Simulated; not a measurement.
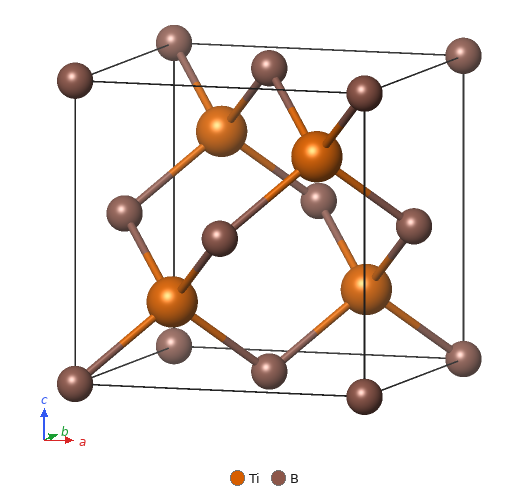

The crystal in a ball-and-stick representation, seen slightly off an axis. The outline marks the conventional unit cell. Cell: a = 4.96 Å, b = 4.96 Å, c = 4.96 Å, α = 90.00°, β = 90.00°, γ = 90.00°.

Source of the structure: a structure as deposited in the Crystallography Open Database. Earlier steps of the study, as a rule a relaxation of our own, may have changed the cell and positions, so they can lie some per cent off the listed ones. It was run through an electronic-structure code as a DFT input.

Q: Describe the crystal.

A: Formula: TiB. Space group F-43m (No. 216), lattice face-centred cubic. Its structure type: zinc blende (sphalerite type). With Z = 4, the cell contains 4 Ti, 4 B. Around each Ti lie four B in a tetrahedral arrangement at about 2.1 Å. About every B there are four Ti in a tetrahedral arrangement at about 2.1 Å. Not all metal-metal contacts are counted. The bonds build a three-dimensional framework.

Theory: DFT PBE, scalar-relativistic, plane waves, PAW. Numerical settings: a cutoff energy of 420 eV, k-points about 0.11 Å⁻¹ apart, Gaussian smearing of 0.1 eV, no spin polarisation.

Q: Metal or not?

A: A metal: bands cross the Fermi level.

Q: What charge does Bader's analysis assign to each element?

A: Ti +1.31 e; B -1.31 e.

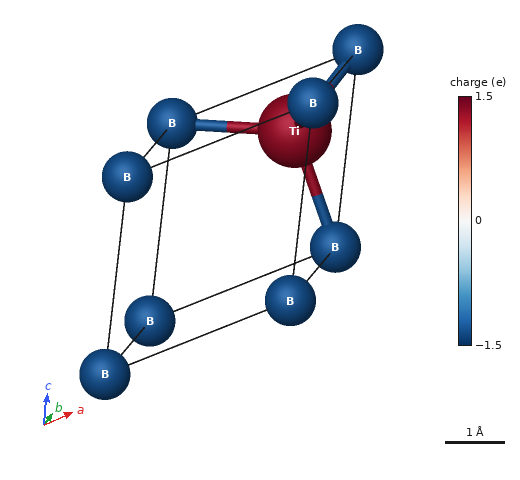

The atoms coloured by those charges. The run's cell of 2 atoms is drawn, so axes and origin can differ from the first picture.

Q: Are forces and stress small enough to call this relaxed?

A: Yes. All forces vanish to within 0.01 eV/Å. The pressure is 0.0 GPa, close to zero.

Run time: the PBE single point behind this (2 atoms in its input) took 1.7 min (wall time) on one thread of Intel Xeon at 2.5 GHz (Skylake/Cascade Lake), with a peak memory of 0.44 GiB. Command: `dft run input.yaml --threads 1 --pin off --max-ram 2560MiB --backend cpu --events-out ev --progress --plain --runs-dir out`. The host was shared, so the time is rough. The program was a development build.
